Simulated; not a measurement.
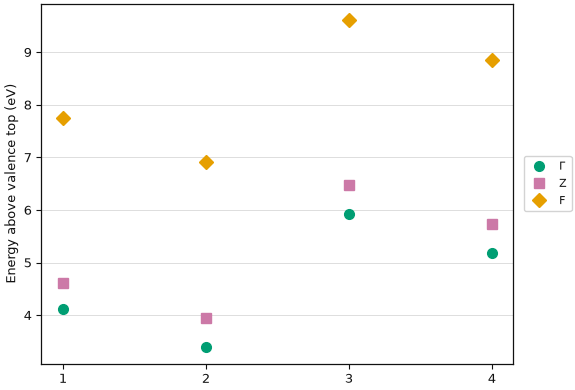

Lowest conduction level at each named k point, counted from the valence-band top at Z, by several methods on one cell of Mg₃ZnO₄, space group R-3m (No. 166), 8 atoms in the primitive cell, relaxed with r2SCAN; a = 2.986 Å, c = 29.206 Å (hexagonal axes). All runs are without spin-orbit coupling and carry no moments. In reduced coordinates of the cell that was run, Z is (0.5, 0.5, 0.5) and F is (0.5, 0.5, 0). The cell is at 6 GPa in PBE.

### Which column is which method? They are r2SCAN, PBE, PBE0 and HSE06.

1 is r2SCAN; 2 is PBE; 3 is PBE0; 4 is HSE06.

| method | program | Γ (eV) | Z (eV) | F (eV) |
| --- | --- | --- | --- | --- |
| PBE | unnamed code | 3.39 | 3.94 | 6.91 |
| r2SCAN | unnamed code | 4.12 | 4.61 | 7.75 |
| HSE06 | unnamed code | 5.19 | 5.73 | 8.86 |
| PBE0 | unnamed code | 5.93 | 6.47 | 9.61 |

### Does HSE06 shift these levels rigidly from PBE?

The shifts are +1.80 eV at Γ, +1.79 eV at Z and +1.95 eV at F, and at points that aren't plotted +2.16 eV (L), +2.27 eV (B) and +2.28 eV (Q): over the named points that both runs hold, a spread of 0.49 eV on a mean of 2.04 eV, so one shift describes them only roughly.

Settings. PBE: built-in PAW set, 10×10×10 k mesh, 420 eV cutoff, Fermi-Dirac smearing of 0.02 eV. r2SCAN: built-in PAW set, 10×10×10 k mesh, 500 eV cutoff, fixed occupations. HSE06: built-in PAW set, 6×6×6 k mesh, 420 eV cutoff, fixed occupations. PBE0: built-in PAW set, 6×6×6 k mesh, 420 eV cutoff, fixed occupations.

The cell comes from a database of computed structures, and whether it is the stable form of this composition wasn't checked. r2SCAN, HSE06 and PBE0: the PAW data sets were made with another functional. LDA, GGA and most meta-GGA functionals understate gaps. HSE06 and PBE0: the k mesh is thin for exact exchange. In reduced coordinates of the cell that was run, L is (0.5, 0, 0), B is (0.828, 0.5, 0.172) and Q is (0.664, 0.336, 0).

Wall time of the runs with 8 atoms in the input: PBE band structure, 7.5 s; r2SCAN single point, 13 s; HSE06 single point, 2.8 min; PBE0 single point, 2.8 min. They ran on 4 threads of Arm Neoverse V2. Launch command: `dft run input.yaml --threads 4 --pin off --max-ram 6451MiB --backend cpu --events-out ev --progress --plain --runs-dir out`. This isn't a like-for-like benchmark. The hosts were shared, so the times are rough. The program was a development build.
